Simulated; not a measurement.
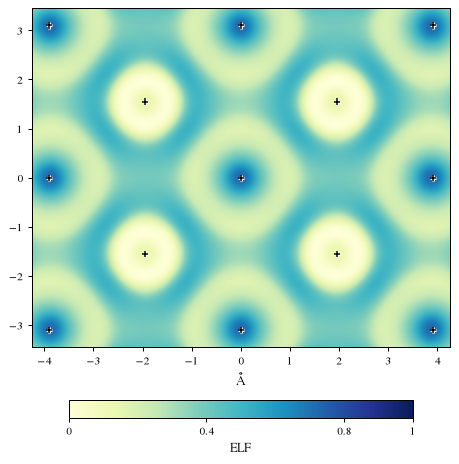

The ELF on a plane through atoms (crosses mark nuclei in the plane).

Computed with an electronic-structure code, Kohn-Sham DFT of a periodic cell, PBEsol, built-in PAW.

Candidates:
A. TiW, a = 3.19 Å, b = 4.51 Å, c = 4.47 Å, α = 90.00°, β = 90.00°, γ = 90.00°. Space group Cmmm; a structure from a database of computed crystals, not necessarily the ambient phase; computed pressure about −5 GPa in this cell.
B. Al2Ru, a = 3.09 Å, b = 3.09 Å, c = 8.34 Å, α = 90.00°, β = 90.00°, γ = 90.00°. Space group I4/mmm; a structure from a database of computed crystals, not necessarily the ambient phase; computed pressure about 5 GPa in this cell.
C. AlNi, a = 3.88 Å, b = 3.91 Å, c = 3.10 Å, α = 90.00°, β = 90.00°, γ = 90.00°. Space group Cmmm; a structure from a database of computed crystals, not necessarily the ambient phase; the program warned that a starting moment wasn't kept; spin-polarised, but the moments vanished.

> Which system is this?

Candidate C: AlNi on the (100) plane of the conventional cell, which holds Ni and Al. Al–Ni (2.49 Å): the ELF is about 0.40 at the midpoint.

Wall-clock times: PBEsol band structure (2 atoms), 10 s; PBEsol single point (2 atoms), 14 s; PBEsol cell relaxation (3 atoms), 40 s. They ran on 2 threads of AMD EPYC (Zen 3). This isn't a like-for-like benchmark. The hosts were shared, and the program was a development build.
